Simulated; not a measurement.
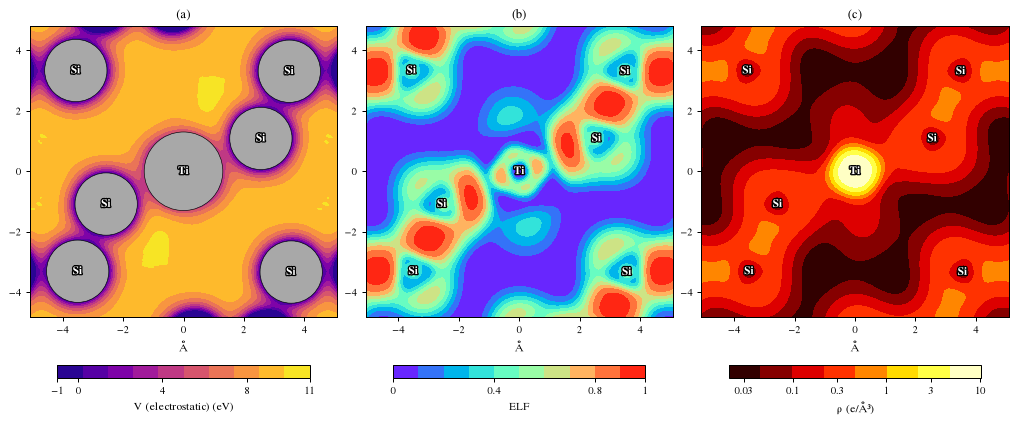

The picture shows: TiSi30 (cell with a defect). (a) electrostatic potential (local pseudopotential plus Hartree) felt by an electron; (b) ELF; (c) valence charge density (pseudo) on the (011̄) plane of the calculation cell. Grey discs cover the atomic cores in the potential map.

Computed without spin polarisation.

These are results of an electronic-structure code, DFT PBE, scalar-relativistic, plane waves, PAW, not measurements.

In a PAW calculation such maps are meaningful between the atoms, not at the nuclei.

Input file:

```
crystal:
  lattice:
    - [-5.4700936587, 5.4700936587, -5.4700936587]
    - [5.4700936587, 5.4700936587, 5.4700936587]
    - [5.4700936587, -5.4700936587, -5.4700936587]
  atoms:
    - { symbol: Ti, position: [0.25, 0.25, 0.75] }
    - { symbol: Si, position: [0.0, 0.5, 0.75] }
    - { symbol: Si, position: [0.5, 0.25, 0.5] }
    - { symbol: Si, position: [0.75, 0.75, 0.75] }
    - { symbol: Si, position: [0.25, 0.5, 0.5] }
    - { symbol: Si, position: [0.5, 0.0, 0.75] }
    - { symbol: Si, position: [0.0, 0.75, 0.5] }
    - { symbol: Si, position: [0.75, 0.25, 0.25] }
    - { symbol: Si, position: [0.5, 0.5, 0.25] }
    - { symbol: Si, position: [0.75, 0.0, 0.5] }
    - { symbol: Si, position: [0.0, 0.25, 0.0] }
    - { symbol: Si, position: [0.25, 0.75, 0.25] }
    - { symbol: Si, position: [0.0, 0.0, 0.25] }
    - { symbol: Si, position: [0.75, 0.5, 0.0] }
    - { symbol: Si, position: [0.5, 0.75, 0.0] }
    - { symbol: Si, position: [0.25, 0.0, 0.0] }
    - { symbol: Si, position: [0.25, 0.25, 0.5] }
    - { symbol: Si, position: [0.0, 0.5, 0.5] }
    - { symbol: Si, position: [0.5, 0.25, 0.25] }
    - { symbol: Si, position: [0.75, 0.75, 0.5] }
    - { symbol: Si, position: [0.25, 0.5, 0.25] }
    - { symbol: Si, position: [0.5, 0.0, 0.5] }
    - { symbol: Si, position: [0.0, 0.75, 0.25] }
    - { symbol: Si, position: [0.75, 0.25, 0.0] }
    - { symbol: Si, position: [0.75, 0.0, 0.25] }
    - { symbol: Si, position: [0.0, 0.25, 0.75] }
    - { symbol: Si, position: [0.25, 0.75, 0.0] }
    - { symbol: Si, position: [0.0, 0.0, 0.0] }
    - { symbol: Si, position: [0.75, 0.5, 0.75] }
    - { symbol: Si, position: [0.5, 0.75, 0.75] }
    - { symbol: Si, position: [0.25, 0.0, 0.75] }
basis:
  ecutwfc: 420
  xc_grid: 2
kpoints:
  mp_grid: { grid: [2, 2, 2], shift: [0.5, 0.5, 0.5] }
hamiltonian:
  xc: pbe
scf:
  occupations: { method: gaussian, width: 0.02 }
output:
  forces: true
  stress: false
  eigenvalues: true
  write_density: true
  write_potential: true
  elf: true
  volumetric_format: npy
relax:
  adjacent_minimum: "off"
  f_tol: 0.02
  max_steps: 60
```

Command:

```sh
dft run input.yaml --threads 4 --pin off --max-ram 8192MiB --backend cpu --events-out ev --progress --plain --runs-dir out
```

The fields are those of the relaxed geometry.

Q: Interpret the plot.

A: The plane passes through Ti and Si nuclei.
Ti–Si (2.78 Å): ρ at the midpoint is about 0.3 e/Å³; the ELF peaks at about 0.95 in the valence shell of Si, 1.0 Å from its nucleus, and is about 0.75 at the midpoint.
Si–Si (2.41 Å): the density is about 0.52 e/Å³ at the midpoint; the ELF peaks at about 0.95 between the atoms.
Between the atoms the lowest density in this plane is 0.02 e/Å³.
The features right at Ti lie inside the PAW spheres, where the map follows smoothed inner orbitals and isn't to be read closely.
Outside the cores the potential energy rises away from the atoms and is highest about 2.2 Å from the nearest atoms; its zero is arbitrary.

Time and hardware: a run of the PBE relaxation behind this (31 atoms in its input) took 50 s of wall time on 4 threads of Arm Neoverse V1, with a peak memory of 0.99 GiB. The host was shared with other jobs. The program was a development build.
